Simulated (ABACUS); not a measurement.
**Electronic-structure run of ZnS (part 2 of 2)**

ZnS (4 atoms in the cell); Kohn-Sham DFT of a periodic cell, r2SCAN, SG15 ONCV 1.2 PBE, no spin polarisation (ABACUS 3.10.1); cutoff 1319.75 eV, 5×5×3 k-mesh, fermi-dirac of 0.05 eV. The structure derives from an entry of the Crystallography Open Database.

Geometry of the input (Å; fractional positions):
```
3.8110  0.0000  0.0000
-1.9055  3.3004  0.0000
0.0000  0.0000  6.2340
Zn 0.6667  0.3333  0.5000
Zn 0.3333  0.6667  0.0000
S  0.6667  0.3333  0.8850
S  0.3333  0.6667  0.3850
```

What the program printed, continued:
```
----------------------------------------------------------

 PW ALGORITHM --------------- ION=   1  ELEC=   3--------------------------------

 Density error is 0.00186702489058
                          Error Threshold = 6.9388242461e-05
----------------------------------------------------------
     Energy           Rydberg                 eV
----------------------------------------------------------
 E_KohnSham     -842.0220799508      -11456.2981291430
 E_Harris       -842.2190088397      -11458.9774841322
 E_Fermi        0.6514488245         8.8634159680
----------------------------------------------------------

 PW ALGORITHM --------------- ION=   1  ELEC=   4--------------------------------

 Density error is 0.000143212156089
                          Error Threshold = 3.59043248188e-06
----------------------------------------------------------
     Energy           Rydberg                 eV
----------------------------------------------------------
 E_KohnSham     -842.0231020042      -11456.3120348921
 E_Harris       -841.8062358483      -11453.3614194685
 E_Fermi        0.6488279289         8.8277568548
----------------------------------------------------------

 PW ALGORITHM --------------- ION=   1  ELEC=   5--------------------------------

 Density error is 1.87300052039e-06
                          Error Threshold = 2.75407992479e-07
----------------------------------------------------------
     Energy           Rydberg                 eV
----------------------------------------------------------
 E_KohnSham     -842.0231898717      -11456.3132303915
 E_Harris       -842.0248895546      -11456.3363557628
 E_Fermi        0.6493094725         8.8343085915
----------------------------------------------------------

 PW ALGORITHM --------------- ION=   1  ELEC=   6--------------------------------

 Density error is 6.73333426807e-07
                          Error Threshold = 3.60192407768e-09
----------------------------------------------------------
     Energy           Rydberg                 eV
----------------------------------------------------------
 E_KohnSham     -842.0231935519      -11456.3132804625
 E_Harris       -842.0447487054      -11456.6065533717
 E_Fermi        0.6494584604         8.8363356762
----------------------------------------------------------

 PW ALGORITHM --------------- ION=   1  ELEC=   7--------------------------------

 Density error is 1.49738468323e-08
                          Error Threshold = 1.29487197463e-09
----------------------------------------------------------
     Energy           Rydberg                 eV
----------------------------------------------------------
 E_KohnSham     -842.0231937097      -11456.3132826097
 E_Harris       -842.0259250976      -11456.3504450482
 E_Fermi        0.6494316961         8.8359715294
----------------------------------------------------------

 PW ALGORITHM --------------- ION=   1  ELEC=   8--------------------------------

 Density error is 6.98248483153e-09
                          Error Threshold = 2.8795859293e-11
----------------------------------------------------------
     Energy           Rydberg                 eV
----------------------------------------------------------
 E_KohnSham     -842.0231937154      -11456.3132826874
 E_KS(sigma->0) -842.0231937154      -11456.3132826874
 E_Harris       -842.0208163879      -11456.2809374876
 E_band         -97.2554113182       -1323.2277552617
 E_one_elec     -675.9908752289      -9197.3276991198
 E_Hartree      346.0209001383       4707.8558689696
 E_xc           -82.4381537683       -1121.6286238490
 E_Ewald        -429.6150648565      -5845.2128286882
 E_entropy(-TS) -0.0000000000        -0.0000000000
 E_descf        0.0000000000         0.0000000000
 E_exx          0.0000000000         0.0000000000
 E_Fermi        0.6494232082         8.8358560455
----------------------------------------------------------

 charge density convergence is achieved
 final etot is -11456.313283 eV
 EFERMI = 8.8358560455 eV

 STATE ENERGY(eV) AND OCCUPATIONS    NSPIN == 1
 1/3 kpoint (Cartesian) = 0.0000 0.0000 0.0000 (8593 pws)
       1       -121.376      0.0266667
       2       -121.374      0.0266667
       3       -74.3979      0.0266667
       4       -74.3979      0.0266667
       5       -74.3978      0.0266667
       6       -74.3978      0.0266667
       7       -74.3941      0.0266667
       8       -74.3938      0.0266667
       9       -6.46074      0.0266667
      10       -5.53793      0.0266667
      11       0.600210      0.0266667
      12       0.600210      0.0266667
      13       0.667094      0.0266667
      14       0.667094      0.0266667
      15       0.679874      0.0266667
      16        1.09066      0.0266667
      17        1.09066      0.0266667
      18        1.16862      0.0266667
      19        1.16862      0.0266667
      20        1.35086      0.0266667
      21        2.07321      0.0266667
      22        6.44089      0.0266667
      23        6.44089      0.0266667
      24        7.29676      0.0266667
      25        7.29676      0.0266667
      26        7.31100      0.0266667
      27        10.0722    4.86803e-13
      28        10.8415    1.01166e-19
      29        14.2267    3.99996e-49
      30        14.2267    3.99996e-49
      31        14.5625    4.83726e-52
      32        15.5911    5.63669e-61
      33        15.5911    5.63669e-61
      34        17.2114    4.75519e-75
      35        18.0312    3.59967e-82
      36        18.0312    3.59967e-82
      37        19.1626        0.00000
      38        20.2954        0.00000

 2/3 kpoint (Cartesian) = -0.20000 0.11547 0.0000 (8563 pws)
       1       -121.376       0.160000
       2       -121.374       0.160000
       3       -74.3980       0.160000
       4       -74.3979       0.160000
       5       -74.3979       0.160000
       6       -74.3978       0.160000
       7       -74.3941       0.160000
       8       -74.3938       0.160000
       9       -6.19796       0.160000
      10       -5.39576       0.160000
      11       0.602097       0.160000
      12       0.659727       0.160000
      13       0.693943       0.160000
      14       0.746576       0.160000
      15       0.749160       0.160000
      16        1.05958       0.160000
      17        1.08746       0.160000
      18        1.09053       0.160000
      19        1.17788       0.160000
      20        1.42289       0.160000
      21        2.43524       0.160000
      22        4.80856       0.160000
      23        5.60484       0.160000
      24        5.88143       0.160000
      25        6.94843       0.160000
      26        6.96911       0.160000
      27        11.4721    2.02386e-24
      28        11.9181    2.70319e-28
      29        13.7136    6.85926e-44
      30        14.5662    2.69930e-51
      31        14.9485    1.29030e-54
      32        15.7736    8.78599e-62
      33        15.9582    2.18943e-63
      34        16.7884    1.34731e-70
      35        16.9791    2.97220e-72
      36        17.6938    1.84247e-78
      37        20.5871        0.00000
      38        21.4751        0.00000

 3/3 kpoint (Cartesian) = -0.40000 0.23094 0.0000 (8556 pws)
       1       -121.376       0.160000
       2       -121.374       0.160000
       3       -74.3980       0.160000
       4       -74.3980       0.160000
       5       -74.3979       0.160000
       6       -74.3979       0.160000
       7       -74.3941       0.160000
       8       -74.3938       0.160000
       9       -5.65484       0.160000
      10       -5.21097       0.160000
      11       0.652983       0.160000
      12       0.737192       0.160000
      13       0.821281       0.160000
      14       0.884986       0.160000
      15       0.944083       0.160000
      16        1.00027       0.160000
      17        1.11658       0.160000
      18        1.12863       0.160000
      19        1.19548       0.160000
      20        1.48732       0.160000
      21        2.49029       0.160000
      22        3.42192       0.160000
      23        3.98559       0.160000
      24        5.13799       0.160000
      25        6.01914       0.160000
      26        6.40493       0.160000
      27        11.4571    2.73339e-24
      28        12.1249    4.32565e-30
      29        13.0837    2.03132e-38
      30        15.0162    3.32574e-55
      31        15.0757    1.01234e-55
      32        16.5143    3.23800e-68
      33        16.8150    7.90492e-71
      34        18.7242    2.06571e-87
      35        19.4309        0.00000
      36        20.0142        0.00000
      37        20.0143        0.00000
      38        21.1405        0.00000

------------------------------------------------------------------------------------------
 TOTAL-FORCE (eV/Angstrom)
------------------------------------------------------------------------------------------
                       Zn1         0.0000000000         0.0000000000         0.3245226854
                       Zn2         0.0000000000         0.0000000000         0.3245226854
                        S1         0.0000000000         0.0000000000        -0.3245226854
                        S2         0.0000000000         0.0000000000        -0.3245226854
------------------------------------------------------------------------------------------

----------------------------------------------------------------
 TOTAL-STRESS (KBAR)
----------------------------------------------------------------
        15.8179206768         0.0000000000         0.0000000000
         0.0000000000        15.8179206768         0.0000000000
         0.0000000000        -0.0000000000        -5.6893982631
----------------------------------------------------------------
 TOTAL-PRESSURE: 8.648814 KBAR

 --------------------------------------------
 !FINAL_ETOT_IS -11456.3132826873934391 eV
 --------------------------------------------
```

Standard output:
```
ABACUS v3.10.1

               Atomic-orbital Based Ab-initio Computation at UStc

 dft_functional readin is: MGGA_X_R2SCAN+MGGA_C_R2SCAN
 dft_functional in pseudopot file is: PBE
 Please make sure this is what you need
 dft_functional readin is: MGGA_X_R2SCAN+MGGA_C_R2SCAN
 dft_functional in pseudopot file is: PBE
 Please make sure this is what you need

%%%%%%%%%%%%%%%%%%%%%%%%%%%%%%%%%%%%%%%%%%%%%%%%%%%%%%%%%%%%%%%%%%%%%%%%%%%%%%%%%%%%%%%%%%%%%%%%%%%%%%%%%
 Warning: the number of valence electrons in pseudopotential > 12 for Zn: [Ar] 3d10 4s2
 Pseudopotentials with additional electrons can yield (more) accurate outcomes, but may be less efficient.
 If you're confident that your chosen pseudopotential is appropriate, you can safely ignore this warning.
%%%%%%%%%%%%%%%%%%%%%%%%%%%%%%%%%%%%%%%%%%%%%%%%%%%%%%%%%%%%%%%%%%%%%%%%%%%%%%%%%%%%%%%%%%%%%%%%%%%%%%%%%

 UNIFORM GRID DIM        : 45 * 45 * 75
 UNIFORM GRID DIM(BIG)   : 45 * 45 * 75
func,idMGGA_X_R2SCAN 497
func,idMGGA_C_R2SCAN 498
 ---------------------------------------------------------
 Self-consistent calculations for electrons
 ---------------------------------------------------------
 SPIN    KPOINTS         PROCESSORS  THREADS
 1       10              4           4
 ---------------------------------------------------------
 Use plane wave basis
 ---------------------------------------------------------
 ELEMENT NATOM       XC
 Zn      2
 S       2
 ---------------------------------------------------------
 Initial plane wave basis and FFT box
 ---------------------------------------------------------
 -------------------------------------------
 SELF-CONSISTENT :
 -------------------------------------------
 START CHARGE      : atomic
 ITER       ETOT/eV          EDIFF/eV         DRHO         DKIN
 DA1     -1.14540306e+04   0.00000000e+00   1.7699e-01   8.2287e-01
 DA2     -1.14557208e+04  -1.69021911e+00   3.6082e-02   3.9264e-01
 DA3     -1.14562981e+04  -5.77337591e-01   1.8670e-03   2.3291e-02
 DA4     -1.14563120e+04  -1.39057491e-02   1.4321e-04   1.9033e-02
 DA5     -1.14563132e+04  -1.19549940e-03   1.8730e-06   3.4091e-03
 DA6     -1.14563133e+04  -5.00709991e-05   6.7333e-07   6.4426e-04
 DA7     -1.14563133e+04  -2.14723053e-06   1.4974e-08   2.1499e-05
 DA8     -1.14563133e+04  -7.76843729e-08   6.9825e-09   6.2801e-05
----------------------------------------------------------------
 TOTAL-STRESS (KBAR)
----------------------------------------------------------------
        15.8179206768         0.0000000000         0.0000000000
         0.0000000000        15.8179206768         0.0000000000
         0.0000000000        -0.0000000000        -5.6893982631
----------------------------------------------------------------
 TOTAL-PRESSURE: 8.648814 KBAR
```

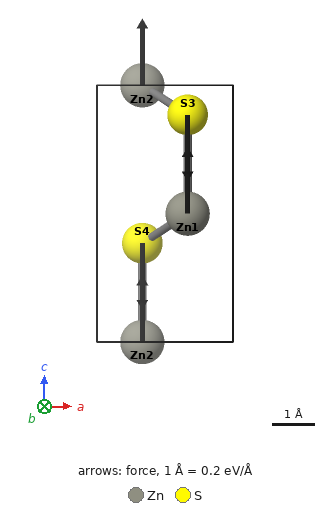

**Figure 1.** Forces on the atoms as black arrows (ball-and-stick view of the cell of the calculation, along the b axis; atoms are numbered from 1 in the order of the input). The largest act on Zn1, Zn2 (0.32 eV/Å); S3, S4 (0.32 eV/Å). The geometry is not a stationary point of this energy.
